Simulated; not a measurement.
TlClO$_{3}$

```xyz
15
Lattice="6.0484 0.0000 0.0000 -3.0242 5.2380 0.0000 0.0000 0.0000 8.0929" Properties=species:S:1:pos:R:3 pbc="T T T"
Tl    3.0242    1.7460    2.5901
Tl    0.0000    3.4920    5.2878
Tl    0.0000    0.0000    7.9854
Cl    0.0000    3.4920    1.4326
Cl    0.0000    0.0000    4.1302
Cl    3.0242    1.7460    6.8278
O     1.1991    4.1843    2.0042
O     1.1991    0.6923    4.7018
O     4.2233    2.4383    7.3994
O     0.0000    2.1075    2.0042
O     3.0242    3.8535    4.7018
O     3.0242    0.3614    7.3994
O    -1.1991    4.1843    2.0042
O     4.8492    0.6923    4.7018
O     1.8251    2.4383    7.3994
```

Space group R3m; a structure from a database of computed crystals, not necessarily the ambient phase.

All numbers below come from an electronic-structure code, DFT r2SCAN, scalar-relativistic, plane waves, PAW.

Predict the valence pseudo-density and electron localisation function between the atoms.

Answer. Cl–O (1.50 Å): ρ is about 2.3 e/Å³ halfway; the ELF peaks at about 0.80 between the atoms (localised, covalent bonding).
Tl–O (2.98 Å): ρ at the midpoint is about 0.11 e/Å³; the ELF is about 0.05 at the midpoint: no localised pair shows between them.

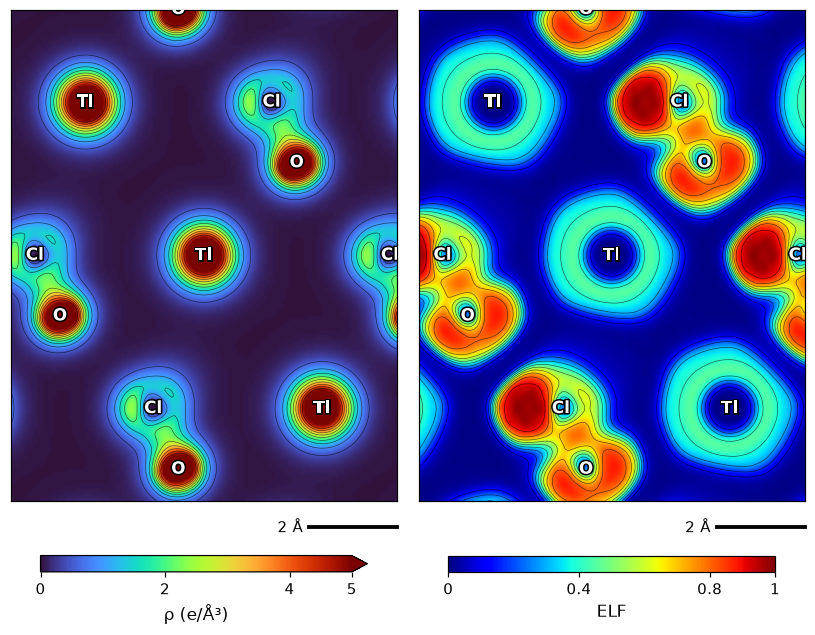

Computed valence pseudo-density and electron localisation function on the (110) plane of the conventional cell, in this order. 

The r2SCAN cell relaxation behind this (5 atoms in its input) took 7.2 min of wall time on one thread of Arm Neoverse N1, with a peak memory of 0.68 GiB. Launch command: `dft run input.yaml --threads 1 --pin off --max-ram 2560MiB --backend cpu --events-out ev --progress --plain --runs-dir out`. The host was shared, and the program was a development build.
